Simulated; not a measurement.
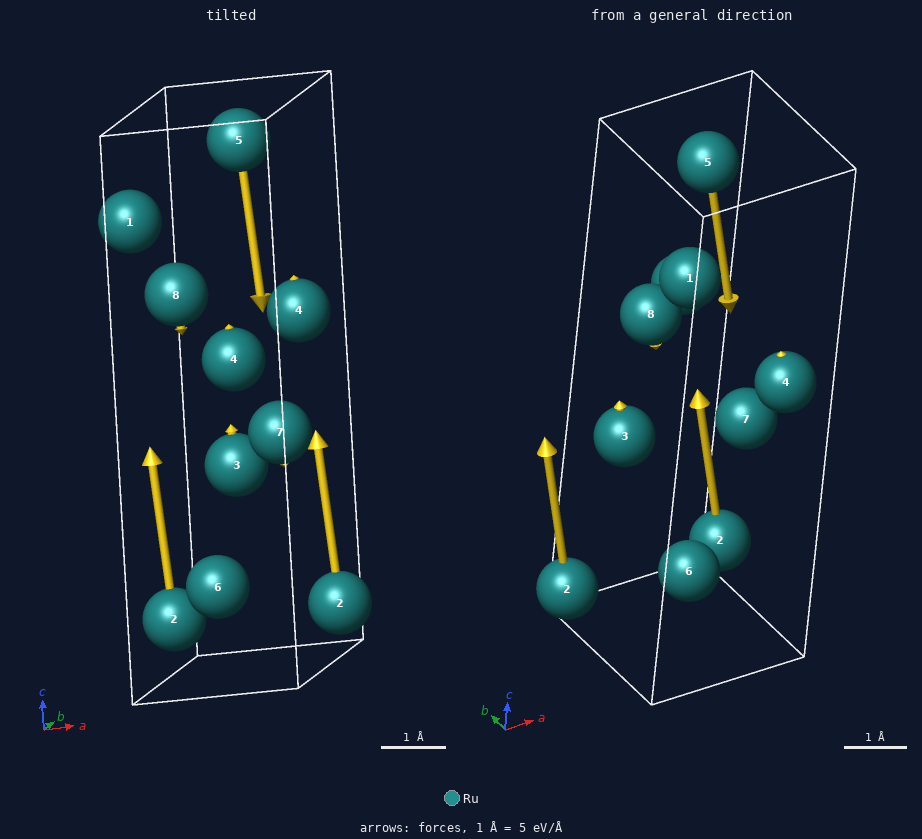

View slightly off an axis and from a general direction, drawn as a spheres-only model. Thin lines show the simulation cell, with boundary atoms drawn in all their periodic places. The arrows are the computed forces on the atoms.

System: Ru. Results below were computed with DFT PBE, scalar-relativistic, plane waves, PAW; the settings were a kinetic-energy cutoff of 420 eV, a 21×14×7 grid in reciprocal space, Gaussian smearing of 0.15 eV, no spin polarisation.

**Has this structure been optimised to equilibrium?**

No. The atoms still feel forces of up to about 12 eV/Å, far above a usual threshold of 0.01 to 0.03 eV/Å.

**Which atom is furthest from force balance?**

Ru2 and Ru5, about 12 eV/Å.

The initial geometry was a structure as deposited in the Crystallography Open Database. The cell was then strained or its atoms displaced on purpose. An electronic-structure calculation with the program was run on it.

Run time: the PBE single point behind this (8 atoms in its input) took 2.1 min of wall time on 2 threads of Intel Xeon Platinum 8488C (Sapphire Rapids), with a peak memory of 4.8 GiB. The host was shared, and the program was a development build.
